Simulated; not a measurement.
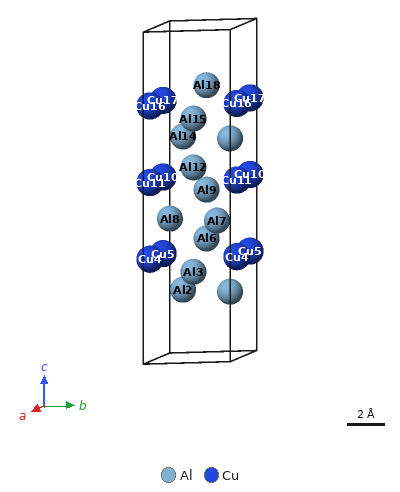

Fig. 1: The structure (spheres-only view of the cell of the calculation, with the vacuum cut short, seen slightly off an axis; atoms are numbered from 1 in the order of the input). An atom can appear more than once, as a periodic image.

## Single-point calculation, with input and output: Al2Cu (part 1 of 2)

Al2Cu (slab, 18 atoms in the cell), computed with DFT PBEsol, scalar-relativistic, plane waves, PAW, no spin polarisation.

The structure derives from an entry of the Crystallography Open Database. It belongs to a series of runs on one base structure; here: (1 1 0) slab cut from the bulk. Figures and captions count atoms from 1; the log counts them from 0 in places.

Output:
```
Engine: dft, aarch64-unknown-linux-gnu
Pseudopotentials: kind: paw
Pseudopotential: Al, paw, valence charge 3, recommended cutoff 420 eV (normal), Al.paw
Pseudopotential: Cu, paw, valence charge 19, recommended cutoff 420 eV (normal), Cu.paw
Functional definition: PBEsol
  exchange = pbesol_x
  correlation = pbesol_c
Crystal: 18 atoms, lattice volume = 539.367 Å³
Basis set: ecut = 420 eV, 10471 PW (Γ), exchange–correlation on 72×72×360 points (8 copies of the dense FFT grid, shifted against one another)
Bands: 93, of which v1, the nominal top of the filled ones, is band 75 counted from 1 (74 counted from 0)
Symmetry: 4 space group operations
Space group: Cmm2 (ITA 35), of the structure as read, at distance tolerance 8.1e-5 Å
k-points: 21 of 64
Non-local potential: Al, projectors of the file, l = 0: 2, l = 1: 2, l = 2: 1
Non-local potential: Cu, projectors of the file, l = 0: 3, l = 1: 2, l = 2: 3, l = 3: 1
PAW form: soft (Blöchl's): semilocal exchange-correlation on the pseudo side does not see the compensation charge
PAW frozen core: Al, regenerated for the run's functional, and the local potential with it (the file was generated under x = pbe(κ = 0.804, μ = 0.2195149727645171), c = pbe(β = 0.06672455060314922))
PAW frozen core: Cu, regenerated for the run's functional, and the local potential with it (the file was generated under x = pbe(κ = 0.804, μ = 0.2195149727645171), c = pbe(β = 0.06672455060314922))
PAW one-centre angular grid: Al, 110 points (default); XC on 64 Gauss nodes
PAW one-centre angular grid: Cu, 590 points (default); XC on 64 Gauss nodes
Initial density: superposition of atomic densities (neutral atoms: chi_scale 0, normalization atom), corrected by the library's trained network
Initial wavefunctions: pseudopotential atomic-orbital guess
Functional: x = pbesol(κ = 0.804, μ = 0.12345679012345678), c = pbesol(β = 0.046)
SCF iter   1: F=—  HF=-45827.051061 eV  |F-HF|=—  |Δ(HF+E_count)|=         —  Δρ=4.43e-3  dr2=2.04e-1  ethr=1.77e-3  p=0.029 e·Å  D=9.74e-3 V/Å  ΔV_dip=-0.26 eV  dr2_dipole=1.43e-3  V_vac-E_F(+/−)=4.14/4.40 eV  ⟨swp⟩=8.3  Hψ=8897  notcnv=0  defer=30
efield: sawtooth ramp at fractional position 0.9800 (placed from the atoms, in the widest stretch of the axis that holds none; the zero of the levels goes with the place), width 0.0400; the density the first Hamiltonian is built on has a dipole p = 0.029 e·Å; the dipole correction subtracts the counter field D = 9.74e-3 V/Å, which shifts the + side's vacuum level by -0.26 eV against the − side's; the planar-averaged density in the ramp window peaks in size at 3.6e-5 e/Å³
preconditioner: auto → LDOS  [metal: Δε(μ)=0.094 eV  Ē_g=6.739 eV  σ=0.100 eV  W_gap=0.44  n_scr=96 (ndim 8)  ℏωp=16.1 eV  f_vac=0.449  D(μ)=4.60/eV (n_scr^D=10)  β→1.0]
SCF iter   2: F=—  HF=-45827.127715 eV  |F-HF|=—  |Δ(HF+E_count)|=   7.67e-2  Δρ=1.13e-2  dr2=4.36e-1  ethr=1.36e-4  p=0.032 e·Å  D=1.08e-2 V/Å  ΔV_dip=-0.28 eV  dr2_dipole=1.05e-3  V_vac-E_F(+/−)=4.18/4.46 eV  ⟨swp⟩=2.0  Hψ=3972  notcnv=0  defer=228
SCF iter   3: F=—  HF=-45827.055966 eV  |F-HF|=—  |Δ(HF+E_count)|=   7.17e-2  Δρ=5.61e-3  dr2=1.14e-1  ethr=1.36e-4  p=0.036 e·Å  D=1.20e-2 V/Å  ΔV_dip=-0.32 eV  dr2_dipole=8.23e-4  V_vac-E_F(+/−)=4.13/4.45 eV  ⟨swp⟩=2.0  Hψ=3369  notcnv=0  defer=228
SCF iter   4: F=—  HF=-45827.038080 eV  |F-HF|=—  |Δ(HF+E_count)|=   1.79e-2  Δρ=1.22e-3  dr2=4.97e-3  ethr=7.63e-5  p=0.034 e·Å  D=1.13e-2 V/Å  ΔV_dip=-0.30 eV  dr2_dipole=1.39e-7  V_vac-E_F(+/−)=4.16/4.45 eV  ⟨swp⟩=2.1  Hψ=2861  notcnv=0  defer=87
SCF iter   5: F=—  HF=-45827.037132 eV  |F-HF|=—  |Δ(HF+E_count)|=   9.48e-4  Δρ=6.98e-4  dr2=1.71e-3  ethr=3.31e-6  p=0.033 e·Å  D=1.11e-2 V/Å  ΔV_dip=-0.29 eV  dr2_dipole=2.72e-5  V_vac-E_F(+/−)=4.16/4.46 eV  ⟨swp⟩=3.0  Hψ=3481  notcnv=0  defer=87
SCF iter   6: F=—  HF=-45827.036851 eV  |F-HF|=—  |Δ(HF+E_count)|=   2.81e-4  Δρ=1.22e-4  dr2=6.37e-5  ethr=1.14e-6  p=0.033 e·Å  D=1.11e-2 V/Å  ΔV_dip=-0.29 eV  dr2_dipole=1.62e-8  V_vac-E_F(+/−)=4.17/4.46 eV  ⟨swp⟩=2.0  Hψ=2496  notcnv=0  defer=87
SCF iter   7: F=—  HF=-45827.036711 eV  |F-HF|=—  |Δ(HF+E_count)|=   1.40e-4  Δρ=2.46e-5  dr2=2.63e-6  ethr=4.24e-8  p=0.033 e·Å  D=1.10e-2 V/Å  ΔV_dip=-0.29 eV  dr2_dipole=3.26e-7  V_vac-E_F(+/−)=4.17/4.46 eV  ⟨swp⟩=2.3  Hψ=3063  notcnv=0  defer=87
SCF iter   8: F=—  HF=-45827.036712 eV  |F-HF|=—  |Δ(HF+E_count)|=   1.14e-6  Δρ=2.31e-5  dr2=1.97e-6  ethr=1.75e-9  p=0.033 e·Å  D=1.10e-2 V/Å  ΔV_dip=-0.29 eV  dr2_dipole=7.27e-8  V_vac-E_F(+/−)=4.17/4.46 eV  ⟨swp⟩=3.0  Hψ=3571  notcnv=0  defer=87
SCF iter   9: F=-45827.036712 eV  HF=-45827.036712 eV  |F-HF|=7.48e-8  |Δ(HF+E_count)|=   8.83e-8  Δρ=3.17e-6  dr2=5.43e-8  ethr=6.67e-11  p=0.033 e·Å  D=1.10e-2 V/Å  ΔV_dip=-0.29 eV  dr2_dipole=5.93e-9  V_vac-E_F(+/−)=4.17/4.46 eV  ⟨swp⟩=22.4  Hψ=18569  notcnv=0
SCF 1 converged in 9 iterations: F = -45827.036712 eV  dr2 = 5.43e-8
  greatest PAW one-centre occupation: 1.000 electrons in one spin orbital (limit 2), on the Cu atom at site 16 (counted from 0), in its partial waves of l = 0
```

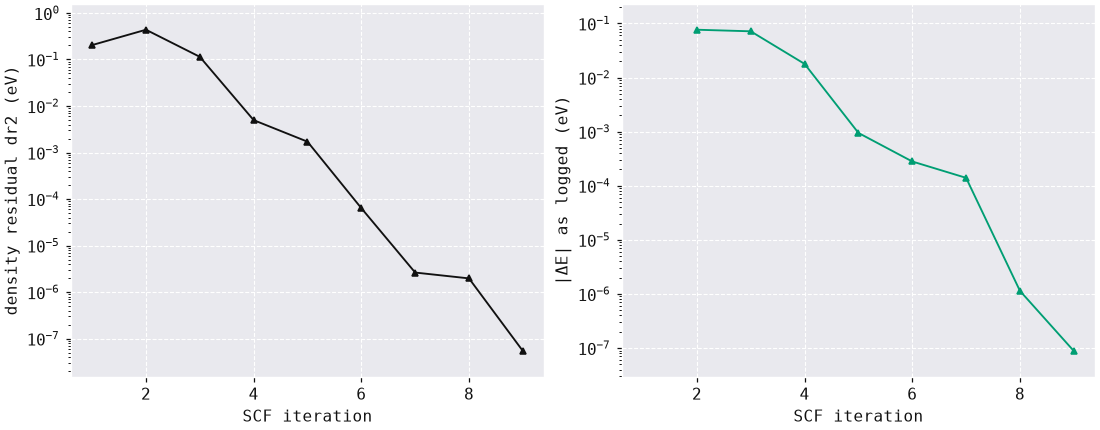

Fig. 2: Convergence of the self-consistent field: density residual dr2 and size of the energy change against the SCF iteration. The residual comes down, with one marked jump up, by a factor of about 2, at step 2.

```
WARN: The output density's exchange-correlation potential varies sharply where the density is thin. Do not read a vacuum level from v_tot or v_xc, or from such a field of the output density. On a cell that repeats whose density bears no net charge and no dipole along the vacuum's axis use v_es (v_loc + v_h of the components); under efield.dipole_correction with no amplitude use v_es + v_field, which holds any external_charges[].barrier, or the levels of the report's work_function block, which leave it out; under a non-zero efield.amplitude the vacuum is tilted and has no level; on a cell that repeats and bears such a dipole with no correction it is tilted too, and efield.dipole_correction with no amplitude gives each side of its ramp a level where efield: is served; in a cell that repeats whose density bears a net charge (total_charge, or a fill off its count) it is curved and has none; of a slab under crystal.periodic whose density bears no net charge use v_es, which has a level on each side, short of where the two are joined; of another it falls or rises all the way out and has none; of a slab beside external_charges read slab_vacuum_level instead, which it has where they leave it neutral. The grid or the basis barely resolves most such structure, and the values can differ between equally converged runs; as a rule a tighter scf.convergence.dr2_threshold does not remove it. Where the density itself ripples (under the LDA too) a higher basis.ecutwfc lessens it. The files hold the spikes' plane waves up to the density's cutoff. Files: v_tot_of_output_density and the like, and their columns of v_z.tsv (output.write_potential); v_xc_of_output_density and the like, and their columns of v_comp_z.tsv (output.write_potential_components). Measured: with its Gaussian average of σ = 0.25 Å subtracted twice, the exchange-correlation potential is over 0.1 eV at 18 of the grid points where the equally averaged density (valence and model cores) is under 1e-3 e/Å³, and 0.128 eV at the most among them, at an averaged density of 3.4e-8 e/Å³. The input density's (outcome.potential() and, of a run that writes arrays, v_tot and v_xc) is over 0.1 eV, so measured, at 282 points of its own thin density, 0.175 eV at the most. See output.write_potential in the manual, Limitations
SCF converged after 9 iterations
Free energy (F): -45827.036712 eV
Harris-Foulkes:  -45827.036712 eV  (|F-HF|=7.48e-8)
Internal energy: -45827.012621 eV  (E = F + TS)
E sigma→0 (E₀):  -45827.024666 eV
Entropy (-TS):   -0.024092 eV (-1.338 meV/atom)
Fermi energy:    2.959926 eV
Dipole field:    D = 0.010967 V/Å  (p = 0.032690 e·Å, saw-weighted, corrected)
Work function:   Φ+ = 4.1686 eV   Φ− = 4.4577 eV
Levels:          The Fermi level and band energies are counted from a zero that moves with the ramp; work functions are not
--- Per-component energies (eV) ---
  E_band       = -3882.438861
  E_kinetic    = 2071.483152
  E_local      = -160833.665027  (includes V_loc(G=0)·N_el)
  E_nonlocal   = 2444.663281
  E_hartree    = 78088.041490
  E_xc         = -1008.380834
  E_vxc        = -1044.273267  (∫ρ·V_xc dr)
  E_paw        = -15189.991212  (= ΣΔE_a)
  E_vpaw       = -2696.012565  (= ΣTr[D̂ρ^β])
  E_aug_tail   = 0.001562  (compensation charges beyond the density's cutoff)
  E_efield     = 0.000179  (sawtooth field / dipole correction)
  E_vefield    = -0.692032  (∫n·V_field dr)
  E_ewald      = 48599.367906
  E_core_change = 1.466881  (= ΣΔE_core)
  E_smearing   = -0.024092  (= −TS)
  E_closure    = 0.000000  (closes the sum)
  Σ components = -45827.036712   (vs F -45827.036712, Δ=0.00e0)
--- Forces (eV/Å), atoms counted from 1 ---
  atom   1  Al    -0.00000000     0.13257191    -0.02489766
  atom   2  Al     0.00000000    -0.13257191    -0.02489766
  atom   3  Al     0.00000000     0.00000000    -0.20543090
  atom   4  Cu     0.00000000    -0.00000000     0.14673732
  atom   5  Cu     0.00000000     0.00000000     0.14673732
  atom   6  Al     0.00000000     0.00000000    -0.06090234
  atom   7  Al    -0.00000000     0.01541017     0.09282463
  atom   8  Al     0.00000000    -0.01541017     0.09282463
  atom   9  Al     0.00000000     0.00000000    -0.04185806
  atom  10  Cu     0.00000000     0.00000000    -0.02557126
  atom  11  Cu     0.00000000     0.00000000    -0.02557126
  atom  12  Al     0.00000000     0.00000000    -0.07168443
  atom  13  Al    -0.00000000     0.10081693     0.16351712
  atom  14  Al     0.00000000    -0.10081693     0.16351712
  atom  15  Al     0.00000000     0.00000000     0.37392247
  atom  16  Cu     0.00000000     0.00000000     0.05599041
  atom  17  Cu    -0.00000000     0.00000000     0.05599041
  atom  18  Al     0.00000000     0.00000000    -0.81128871
  max |Σ_I F_I| component: 4.08e-5 eV/Å
--- Stress (GPa, compression-positive) ---
       -1.114662       0.000000       0.000000
        0.000000      -1.682583       0.000000
        0.000000       0.000000      -0.504845
  P = ⅓ Tr σ = -1.1007 GPa (-11.007 kbar)
--- Band table (eV; the first three rows and the last of 21) ---
```

Time and hardware: the PBEsol single point behind this (18 atoms in its input) needed 1.7 min of wall time on 2 threads of Arm Neoverse V1, with a peak memory of 1.3 GiB. Launch command: `dft run input.yaml --threads 2 --pin off --max-ram 5120MiB --backend cpu --events-out ev --progress --plain --runs-dir out`. The host was shared, and the program was a development build.
